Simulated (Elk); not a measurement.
## Energy of MoP along an even scaling of the cell

System: MoP (P-6m2, 2 atoms in the cell).
Method: Kohn-Sham DFT of a periodic cell, PBEsol, APW+lo converged, no spin polarisation (Elk 11.2.3 (patched build)).

The 7 runs differ only in the geometry, by an even scaling of the cell at fixed fractional positions. The structure derives from an entry of the Crystallography Open Database.

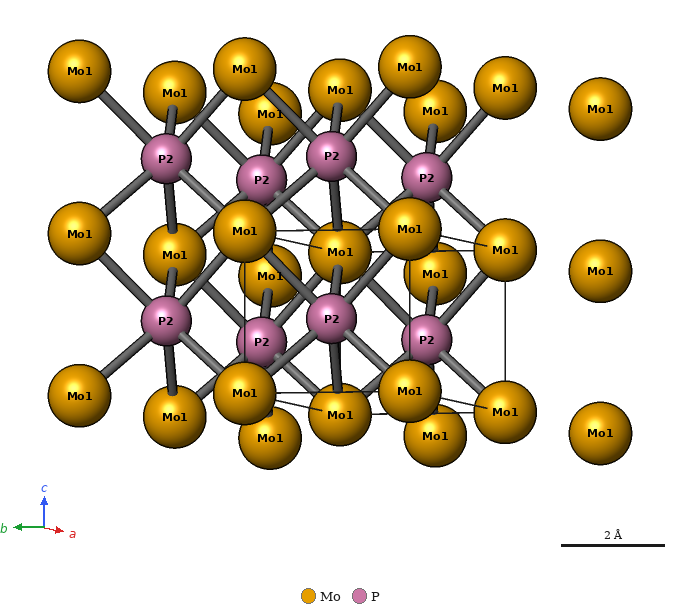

Figure 1. The structure of run 4 (ball-and-stick view of the cell of the calculation, repeated 2 × 2 × 2, seen at an oblique angle; atoms are numbered from 1 in the order of the input). An atom can appear more than once, as a periodic image.

### Input of run 4
```
tasks
  0

xctype
  22

rgkmax
  10.0

gmaxvr
  20.0

lmaxapw
  10

lmaxo
  10

nrmtscf
  1.5

nxlo
  2

lorbcnd
  .true.

nempty
  8

epspot
  1e-06

epsengy
  1e-05

maxscl
  120

stype
  3

swidth
  0.001837466

tforce
  .true.

sppath
  './'

avec
  6.09058729967 0.00000000000 0.00000000000
  -3.04529364983 5.27460332549 0.00000000000
  0.00000000000 0.00000000000 6.03011606368

atoms
  2
  'Mo.in'
  1
  0.0000000000 0.0000000000 0.0000000000   0.000 0.000 0.000
  'P.in'
  1
  0.3333333333 0.6666666667 0.5000000000   0.000 0.000 0.000

ngridk
  10 10 8
```

Command:
```bash
OMP_NUM_THREADS=2 elk
```

Lattice vectors (Å) and fractional positions of run 4:
```
   3.223000    0.000000    0.000000
  -1.611500    2.791200    0.000000
   0.000000    0.000000    3.191000
Mo  0.000000  0.000000  0.000000
P   0.333333  0.666667  0.500000
```

Run 5 differs from it as follows:
```diff
-  6.09058729967 0.00000000000 0.00000000000
-  -3.04529364983 5.27460332549 0.00000000000
-  0.00000000000 0.00000000000 6.03011606368
+  6.13092349038 0.00000000000 0.00000000000
+  -3.06546174529 5.30953549134 0.00000000000
+  0.00000000000 0.00000000000 6.07005177097
```

### Results, with one run withheld

| run | volume per atom (Å³) | free energy per atom, from the lowest run given (meV) |
| --- | --- | --- |
| 1 | 13.492 | 23.35 |
| 2 | 13.779 | 6.63 |
| 3 | 14.066 | 0.00 |
| 4 | 14.353 | 2.42 |
| 5 | 14.640 | ? |
| 6 | 14.927 | 30.75 |
| 7 | 15.214 | 55.04 |

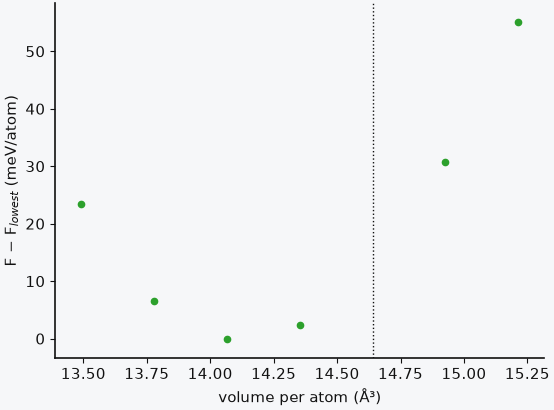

Figure 2. Free energy per atom of the runs given; the dotted line marks run 5.

Estimate the energy of run 5 from the others.

A cubic polynomial in V^(−2/3) (the Birch–Murnaghan form), fitted to the 6 runs given, misses them by at most 0.01 meV per atom. With x = V^(−2/3) − 0.16986 Å⁻², it reads F = 1.0757 − 2050.4 x + 8.1791e+05 x² + 1.0119e+06 x³ (meV per atom). At run 5 it gives 12.95 meV per atom, and the run itself gives 12.96. The fit has its minimum at 14.128 Å³ per atom, where V d²F/dV² gives 243 GPa. Cell shape and fractional positions are held, so this is the stiffness under even scaling; the relaxed bulk modulus wasn't computed.

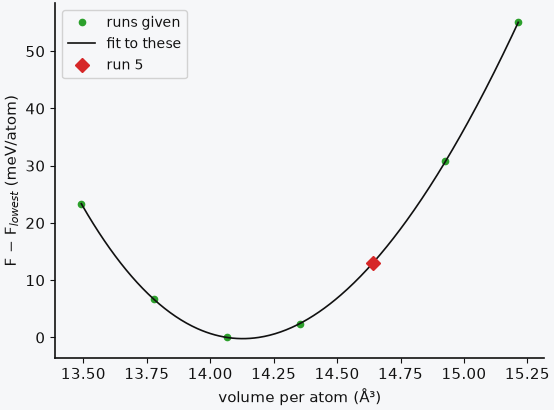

Figure 3. The fit and the withheld run.

### End of the output (run 5)
```
[...]
 core                        :    38.00000000
 valence                     :    19.00000000
 interstitial                :    4.354846541
 muffin-tins (core leakage)
  species : 1 (Mo)
   atom 1                    :    39.84326459     (  0.1187261780E-05)
  species : 2 (P)
   atom 1                    :    12.80188887     (  0.1150034520E-02)
 total in muffin-tins        :    52.64515346
 total calculated charge     :    56.99885029
 total charge                :    57.00000000
 error                       :   0.1149713271E-02

┌──────────────────────────────┐
│ Self-consistent loop stopped │
└──────────────────────────────┘

Warning : core states of species 2 leak from the muffin-tin :   0.1150034520E-02

Wrote STATE.OUT

Warning : forces can be off the total's slope at a low rgkmax or by a GGA

Forces :
 species :    1 (Mo)
  atom :    1
   Hellmann-Feynman          :     0.00000000    0.00000000    0.00000000
   IBS                       :    -0.00000000   -0.00000000    0.00000000
   total force               :    -0.00000000   -0.00000000    0.00000000
   total magnitude           :     0.00000000
 species :    2 (P)
  atom :    1
   Hellmann-Feynman          :    -0.00000000    0.00000000    0.00000000
   IBS                       :     0.00000000   -0.00000000    0.00000000
   total force               :     0.00000000    0.00000000    0.00000000
   total magnitude           :     0.00000000
```

Warnings of the run: core states of species 2 leak from the muffin-tin; forces can be off the total's slope: 2 to 8 per cent in diamond at rgkmax 7 and under, 4e-4 Ha/bohr in iron by PBE: check them with a larger rgkmax.

Time and hardware: 7 timed runs behind this (PBEsol equation of state; inputs of 2 atoms) took 4.2 to 5 min of wall time each (median 4.8 min), on 2 threads of Arm Neoverse V2. The hosts were shared, so the times are rough.
